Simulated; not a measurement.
The calculation's input:

```
crystal:
  lattice:
    - [3.184541456, 0.0, 0.0]
    - [-1.592270728, 2.7578938003, 0.0]
    - [0.0, 0.0, 21.67053472]
  atoms:
    - { symbol: Mo, position: [0.66666667, 0.33333333, 0.14883977] }
    - { symbol: Mo, position: [0.33333333, 0.66666667, 0.85116023] }
    - { symbol: S, position: [0.33333333, 0.66666667, 0.22037461] }
    - { symbol: S, position: [0.66666667, 0.33333333, 0.922749] }
    - { symbol: S, position: [0.33333333, 0.66666667, 0.077251] }
    - { symbol: S, position: [0.66666667, 0.33333333, 0.77962539] }
basis:
  ecutwfc: 420
kpoints:
  mp_grid: { grid: [12, 12, 2] }
hamiltonian:
  xc: pbe
  dispersion: d3bj
scf:
  occupations: { method: gaussian, width: 0.02 }
output:
  forces: true
  stress: true
  eigenvalues: true
  write_density: true
  write_potential: true
  elf: true
  volumetric_format: npy
relax:
  adjacent_minimum: "off"
  f_tol: 0.005
  max_steps: 80
  cell: { stress_tol: 0.05 }
```

Command:

```sh
dft run input.yaml --threads 1 --pin off --max-ram 2560MiB --backend cpu --events-out ev --progress --plain --runs-dir out
```

Below, planes, directions and counts refer to the standardised cell (a = 3.15 Å, b = 3.15 Å, c = 12.09 Å, α = 90.00°, β = 90.00°, γ = 120.00°).

The fields are those of the relaxed geometry.

Space group P-3m1; a cell that goes back to a database of computed crystals (as listed there, or changed since), not necessarily the ambient phase; computed without spin polarisation.

Level of theory: DFT PBE+D3(BJ), scalar-relativistic, plane waves, PAW.

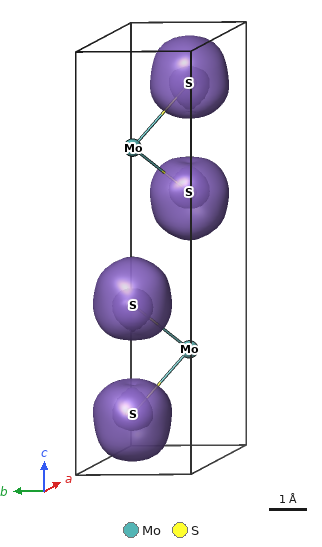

MoS₂. Isosurface of the electron localisation function at 0.7 (purple), seen at an oblique angle. Only the valence region is drawn (cores and ρ < 0.01 e/Å³ removed). Sticks mark near contacts.

What do the ELF domains correspond to?

The surface consists of four regions wrapped around S (the valence shell of each), counted in one cell of 6 atoms. Any copies at cell faces, edges or corners count once. Along the contacts the grid gives the following. Mo–S (2.40 Å): the ELF peaks at about 0.85 in the valence shell of S, 0.8 Å from its nucleus, and is about 0.45 at the midpoint.

Does the calculation make it a metal, or give it a gap?

It is gapped, with a Kohn–Sham gap of 0.79 eV at the computed k-points, an upper bound to the gap of this method.

Time and hardware: a run of the PBE+D3(BJ) cell relaxation behind this (6 atoms in its input) took 3.8 min of wall time on one thread of AMD EPYC 9R45 (Zen 5). The host was shared with other jobs. The program was a development build.
